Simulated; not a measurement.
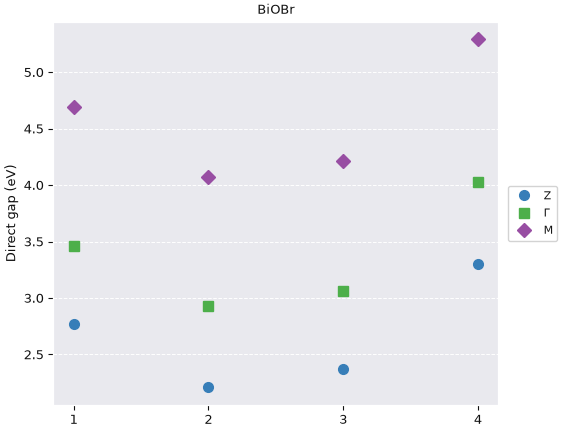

Direct gap at each named k point, by several methods on one cell of BiOBr, space group P4/nmm, 6 atoms in the cell, relaxed with r2SCAN+rVV10; a = 3.919 Å, c = 8.159 Å (tetragonal axes). All runs are without spin-orbit coupling and carry no moments. The cell is at 4 GPa in PBE. The smallest gap is indirect or lies off these points.

Which column is which method? They are LDA, r2SCAN, PBE and HSE06.

Answer. 1 is r2SCAN; 2 is LDA; 3 is PBE; 4 is HSE06.

| method | program | Z (eV) | Γ (eV) | M (eV) |
| --- | --- | --- | --- | --- |
| LDA | unnamed code | 2.21 | 2.93 | 4.07 |
| PBE | unnamed code | 2.37 | 3.06 | 4.21 |
| r2SCAN | unnamed code | 2.77 | 3.46 | 4.69 |
| HSE06 | unnamed code | 3.30 | 4.03 | 5.29 |

Does HSE06 open these direct gaps by one amount over PBE?

Answer. The shifts are +0.93 eV at Z, +0.97 eV at Γ and +1.08 eV at M, and at points that aren't plotted +1.01 eV (X), +0.99 eV (R) and +1.22 eV (A): over the named points that both runs hold, a spread of 0.29 eV on a mean of 1.03 eV, so one shift describes them only roughly.

Settings. LDA: built-in PAW set, 6×6×4 k mesh, 420 eV cutoff, fixed occupations. PBE: built-in PAW set, 6×6×4 k mesh, 420 eV cutoff, Fermi-Dirac smearing of 0.02 eV. r2SCAN: built-in PAW set, 6×6×4 k mesh, 500 eV cutoff, fixed occupations. HSE06: built-in PAW set, 4×4×2 k mesh, 420 eV cutoff, fixed occupations.

These are four of the 7 methods that were run on this cell. Spin-orbit coupling is left out, which matters for Bi and Br. LDA, r2SCAN and HSE06: the PAW data sets were made with another functional. HSE06: the k mesh is thin for exact exchange. Over all k points computed the smallest gap is 2.04 eV in LDA, 2.17 eV in PBE, 2.55 eV in r2SCAN and 3.04 eV in HSE06.

Wall times with 6 atoms in the input: LDA single point, 3.1 s on 2 threads; PBE band structure, 5.8 s on 2 threads; r2SCAN single point, 7.1 s on 2 threads; HSE06 single point, 34 s on one NVIDIA H100 GPU, with 2 threads. They ran on 2 threads of AMD EPYC 7R13 (Zen 3), plus one NVIDIA H100 GPU for one of the runs. The times give a sense of scale, and aren't a controlled comparison. The hosts were shared with other jobs. The program was a development build.
